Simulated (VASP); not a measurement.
Input of the run:

POSCAR:
```
Cu2O
1.0
    4.2600000000      0.0000000000      0.0000000000
    0.0000000000      4.2600000000      0.0000000000
    0.0000000000      0.0000000000      4.2600000000
Cu O
4 2
Direct
    0.7500000000      0.2500000000      0.7500000000
    0.7500000000      0.7500000000      0.2500000000
    0.2500000000      0.7500000000      0.7500000000
    0.2500000000      0.2500000000      0.2500000000
    0.5000000000      0.5000000000      0.5000000000
    0.0000000000      0.0000000000      0.0000000000
```

INCAR.step1:
```
  ALGO = Normal
  EDIFF = 1E-7
  ENCUT = 520
  GGA = 91
  ISIF = 2
  ISMEAR = -1
  LASPH = T
  LCHARG = T
  LMAXMIX = 4
  LREAL = F
  LWAVE = F
  NELM = 80
  PREC = Accurate
  SIGMA = 0.05
```

KPOINTS.step1:
```
k-points
0
Gamma
  6 6 6
```

INCAR.step2:
```
  ALGO = Normal
  EDIFF = 1E-7
  ENCUT = 520
  GGA = 91
  ICHARG = 11
  ISIF = 2
  ISMEAR = 0
  LASPH = T
  LCHARG = F
  LMAXMIX = 4
  LREAL = F
  LWAVE = F
  NELM = 80
  PREC = Accurate
  SIGMA = 0.05
```

KPOINTS.step2:
```
path GXMGRX,MR
10
line-mode
reciprocal
 0.0000000000  0.0000000000  0.0000000000  G
 0.0000000000  0.5000000000  0.0000000000  X

 0.0000000000  0.5000000000  0.0000000000  X
 0.5000000000  0.5000000000  0.0000000000  M

 0.5000000000  0.5000000000  0.0000000000  M
 0.0000000000  0.0000000000  0.0000000000  G

 0.0000000000  0.0000000000  0.0000000000  G
 0.5000000000  0.5000000000  0.5000000000  R

 0.5000000000  0.5000000000  0.5000000000  R
 0.0000000000  0.5000000000  0.0000000000  X

 0.5000000000  0.5000000000  0.0000000000  M
 0.5000000000  0.5000000000  0.5000000000  R
```

System: Cu₂O, space group Pn-3m, 6 atoms in the cell.

Level of theory: PW91, VASP PAW PBE potentials, release 64 (Cu, O), no spin polarisation, no spin-orbit coupling, 6×6×6 k mesh, 520 eV cutoff; code VASP.

What does the calculation give for the electronic structure? The path is Γ–X–M–Γ–R–X|M–R.

The bands leave a gap. The gap along this path is 0.56 eV and direct: both edges lie at Γ. Three bands meet at the valence-band top at Γ: it is triply degenerate (spin aside). The top valence band spans 0.7 eV and the lowest conduction band 1.9 eV. The direct gaps are 2.68 eV at X, 0.56 eV at Γ and 2.60 eV at M.

The PAW data sets were made with another functional. LDA, GGA and most meta-GGA functionals understate gaps.

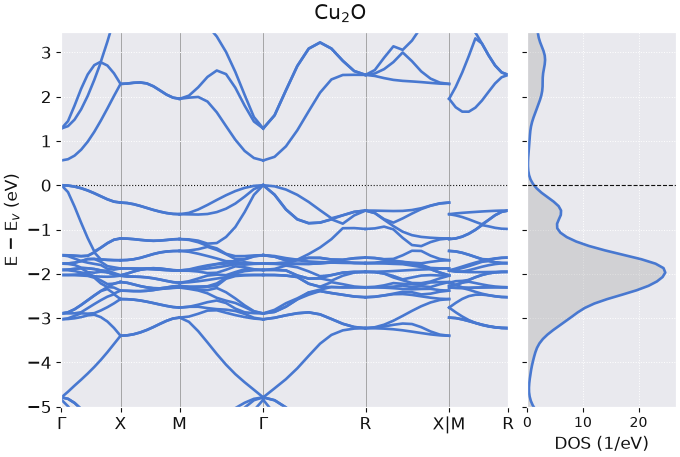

Band structure and density of states. Energies are counted from the top of the valence band. The DOS curve is built from the levels of the k mesh with Gaussians 0.55 eV wide, which also blur the band edges; ripples of that width can come from the mesh.

Time and hardware: the PW91 band structure behind this (6 atoms in its input) took 52 s (wall time) on one MPI rank of Intel Xeon 6975P-C (Granite Rapids). Command: `mpirun -np 1 vasp_std > vasp.out`. The host was shared with other jobs, which can slow a run.
